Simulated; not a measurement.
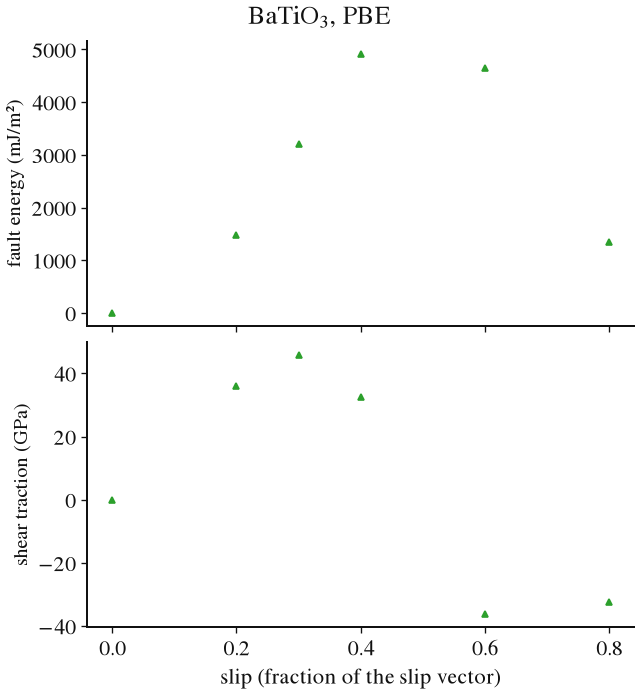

Plotted: fault energy and shear traction against slip for BaTiO₃, space group Amm2 (No. 38).

Structure:
```yaml
crystal:
  lattice:
    - [0.00000, 2.89056, -2.91590]
    - [-3.97239, 0.00000, 0.00000]
    - [0.00000, 8.67167, 8.74770]
  atoms:
    - { symbol: Ba, position: [0.98840, 0.00000, 0.92072] }
    - { symbol: Ba, position: [0.98840, 0.00000, 0.25405] }
    - { symbol: Ba, position: [0.98840, 0.00000, 0.58738] }
    - { symbol: Ti, position: [0.47219, 0.50000, 0.09279] }
    - { symbol: Ti, position: [0.47219, 0.50000, 0.42612] }
    - { symbol: Ti, position: [0.47219, 0.50000, 0.75945] }
    - { symbol: O, position: [0.51271, 0.00000, 0.07928] }
    - { symbol: O, position: [0.51271, 0.00000, 0.41261] }
    - { symbol: O, position: [0.51271, 0.00000, 0.74595] }
    - { symbol: O, position: [0.02363, 0.50000, 0.08124] }
    - { symbol: O, position: [0.02363, 0.50000, 0.41457] }
    - { symbol: O, position: [0.02363, 0.50000, 0.74790] }
    - { symbol: O, position: [0.50684, 0.50000, 0.24231] }
    - { symbol: O, position: [0.50684, 0.50000, 0.57564] }
    - { symbol: O, position: [0.50684, 0.50000, 0.90897] }
```

Method: rigid slide of a crystal across a plane by tilting cell vector c, one fault a cell, unrelaxed, by plane-wave density functional theory with PAW datasets, free energies less that of the undisturbed cell; scalar-relativistic. Level: PBE, no spin polarisation.

wave cutoff 420 eV; k mesh 7×7×3; occupations Gaussian; smearing width 0.05 eV; k shift (0, 0, 0) (mesh steps); start relaxed; height of the cut 0 (fraction of cell vector c); slip vector (1, 0) (multiples of cell vectors a and b).

The point at slip 0.1 is left out of the plot. What does the calculation give there?

| slip (fraction of the slip vector) | fault energy (mJ/m²) | shear traction (GPa) |
| --- | --- | --- |
| 0.1 | 360.4 | 17.87 |

Keep in mind: odd k mesh can miss points on the zone edge.

Time and hardware: 7 of the runs behind this (PBE single point; inputs of 15 atoms) took 46 to 72 s of wall time each (median 57 s), on 2 threads of Intel Xeon at 2.5 GHz (Skylake/Cascade Lake). Launch command: `dft run input.yaml --threads 2 --pin off --max-ram 5120MiB --backend cpu --events-out ev --progress --plain --runs-dir out`. The hosts were shared, so the times are rough. The program was a development build.
